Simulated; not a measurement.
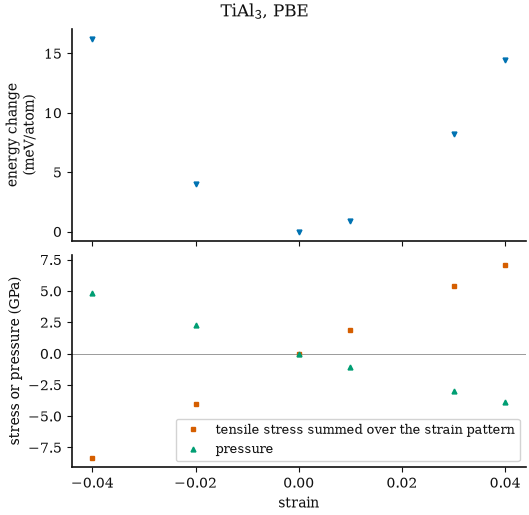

The plot gives the computed energy change, tensile stress summed over the strain pattern and pressure against strain for TiAl₃, space group I4/mmm (No. 139).

Structure:
```
CELL_PARAMETERS angstrom
-1.92267 1.92267 4.31140
1.92267 -1.92267 4.31140
1.92267 1.92267 -4.31140
ATOMIC_POSITIONS crystal
Ti 0.00000 0.00000 0.00000
Al 0.50000 0.50000 0.00000
Al 0.75000 0.25000 0.50000
Al 0.25000 0.75000 0.50000
```

Calculation: homogeneous strain of a crystal along one Voigt pattern with engineering shear, fractional coordinates fixed, by plane-wave density functional theory with PAW datasets, free energies less that of the undisturbed cell, pressure positive in compression; scalar-relativistic. Level: PBE, no spin polarisation.

- wave cutoff: 420 eV
- k mesh: 18×18×18
- occupations: Gaussian
- smearing width: 0.15 eV
- k shift: (0, 0, 0) (mesh steps)
- start: relaxed
- strain pattern: (0, 1, 0, 0, 0, 0) (xx yy zz yz xz xy with engineering shear)

Is the given structure stable along this path?

Yes: the energy rises on both sides of the starting structure, which is therefore a minimum along this path.

How does the tensile stress summed over the strain pattern vary with strain?

It rises from −8.3 GPa at strain −0.04 to 7.1 GPa at 0.04, and changes sign near 0.00.

The computed values:

```tsv
strain	energy change (meV/atom)	tensile stress summed over the strain pattern (GPa)	pressure (GPa)
-0.04	16.24	-8.3	4.814
-0.02	4.00	-4.0	2.276
0.00	0.00	0.0	0.000
0.01	0.92	1.9	-1.045
0.03	8.22	5.4	-2.959
0.04	14.45	7.1	-3.833
```

Run times: 6 of the runs behind this (PBE single point; inputs of 4 atoms) took 57 s to 1.8 min of wall time each (median 79 s), on one thread of Intel Xeon at 2.5 GHz (Skylake/Cascade Lake). Launch command: `dft run input.yaml --threads 1 --pin off --max-ram 2560MiB --backend cpu --events-out ev --progress --plain --runs-dir out`. The hosts were shared, so the times are rough. The program was a development build.
